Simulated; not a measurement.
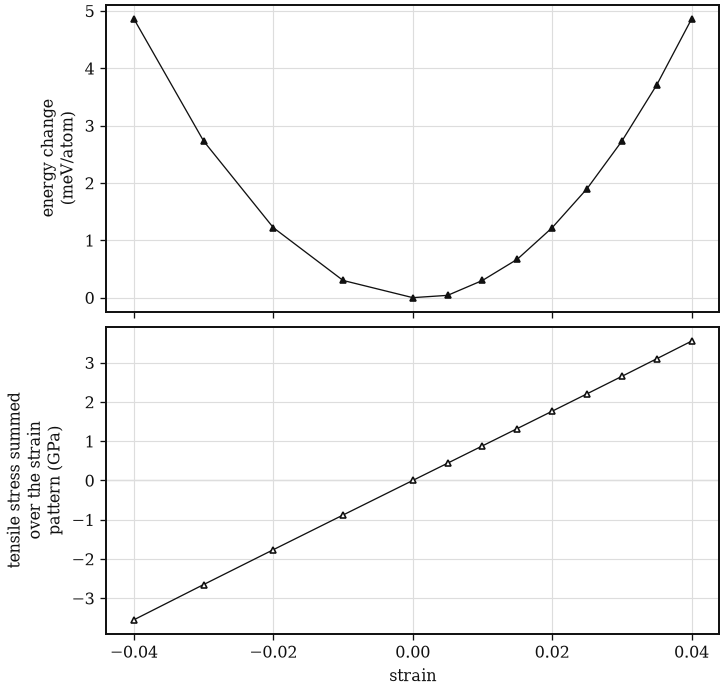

How it was computed, with an electronic-structure code: homogeneous strain of a crystal along one Voigt pattern with engineering shear, fractional coordinates fixed, by plane-wave density functional theory with PAW datasets, free energies less that of the undisturbed cell; scalar-relativistic. Level: PBE, no spin polarisation.

```json
{"setting": "wave cutoff", "value": "420 eV"}
{"setting": "k mesh", "value": "8×8×8"}
{"setting": "occupations", "value": "Gaussian"}
{"setting": "smearing width", "value": "0.05 eV"}
{"setting": "k shift", "value": "(0, 0, 0) (mesh steps)"}
{"setting": "start", "value": "relaxed"}
{"setting": "strain pattern", "value": "(0, 0, 0, 1, 0, 0) (xx yy zz yz xz xy with engineering shear)"}
```

Starting cell:
```xyz
3
Lattice="0.0000 2.5488 2.5488 2.5488 0.0000 2.5488 2.5488 2.5488 0.0000" Properties=species:S:1:pos:R:3 pbc="T T T"
Hf    0.0000    0.0000    0.0000
O     1.2744    1.2744    1.2744
O     3.8232    3.8232    3.8232
```

Caption: Energy change and tensile stress summed over the strain pattern against strain for HfO₂, space group Fm-3m (No. 225).

The points at strain −0.03, −0.01, 0.02 and 0.04 follow from computed ones by symmetry.

The energy change is 4.86 meV/atom at strain −0.040 and 4.86 meV/atom at 0.040; the lowest computed point is at strain 0.000 (0.00 meV/atom), in a single well. The tensile stress summed over the strain pattern rises from −3.550 GPa at strain −0.040 to 3.550 GPa at 0.040, and changes sign near 0.000. The slope of stress against strain at the start, which at zero pressure is the clamped-ion constant C44, is 88 GPa. The tensile stress at start is 0 GPa.

Timing: 9 of the runs behind this (PBE single point; inputs of 3 atoms) took 1.6 to 5.1 s of wall time each (median 3.6 s), on one thread of Intel Xeon Platinum 8259CL (Skylake/Cascade Lake). Launch command: `dft run input.yaml --threads 1 --pin off --max-ram 2560MiB --backend cpu --events-out ev --progress --plain --runs-dir out`. The hosts were shared, and the program was a development build.
